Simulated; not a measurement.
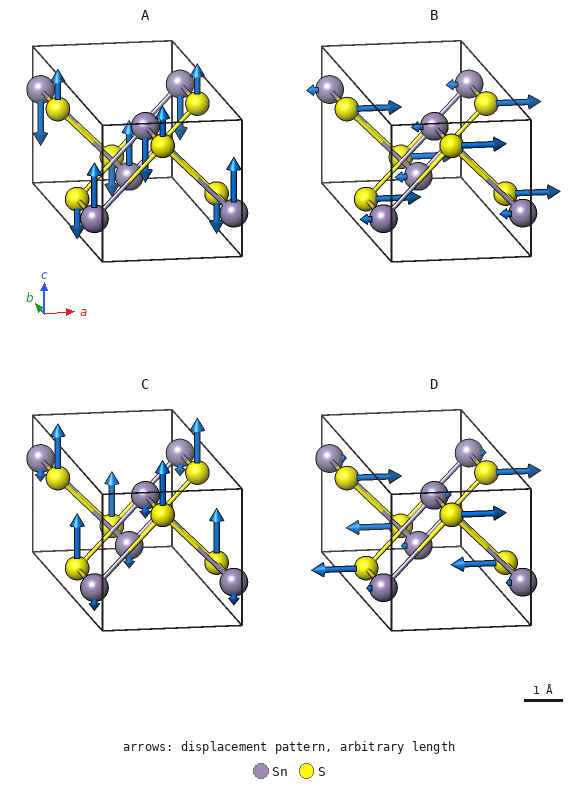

Four optical modes of crystalline SnS relaxed at 25 GPa at the zone centre, in no order. Displacements are drawn as blue arrows; their common scale and sign are arbitrary. The picture is a ball-and-stick view of the conventional cell (2 times the calculation's cell), seen slightly off an axis. Lengths and directions refer to the drawn axes.

Level of theory: DFT PBE+D3(BJ), scalar-relativistic, plane waves, PAW. (plane-wave cutoff 420 eV; k-point mesh 12 × 12 × 12; occupations gaussian; smearing width 0.02 eV; target pressure 25 GPa; no spin polarisation)

Order them from the lowest to the highest frequency (imaginary ones first).

A (102 cm⁻¹), C (149 cm⁻¹), B (205 cm⁻¹), D (282 cm⁻¹). A, B₃g: All motion is along c; atoms of one kind move against one another, with no net shift of any sublattice; it mainly bends the S–Sn bonds; the kinetic energy is shared as Sn 89 %, S 11 %. C, B₁u: The S sublattice moves against the Sn sublattice, along c; the kinetic energy is shared as S 79 %, Sn 21 %. B, B₃u: The S sublattice moves against the Sn sublattice, along a; the kinetic energy is shared as S 79 %, Sn 21 %. D, B₁g: All motion is along a; atoms of one kind move against one another, with no net shift of any sublattice; the kinetic energy is shared as S 94 %, Sn 6 %. The crystal is metallic in this run.

Timing: the PBE+D3(BJ) phonon run behind this took 60 s (wall time) on 2 threads of AMD EPYC 9R45 (Zen 5), with a peak memory of 2.1 GiB. Command: `dft run input.yaml --threads 2 --pin off --max-ram 7168MiB --backend cpu --events-out ev --progress --plain --runs-dir out`. The host was shared with other jobs. The program was a development build.
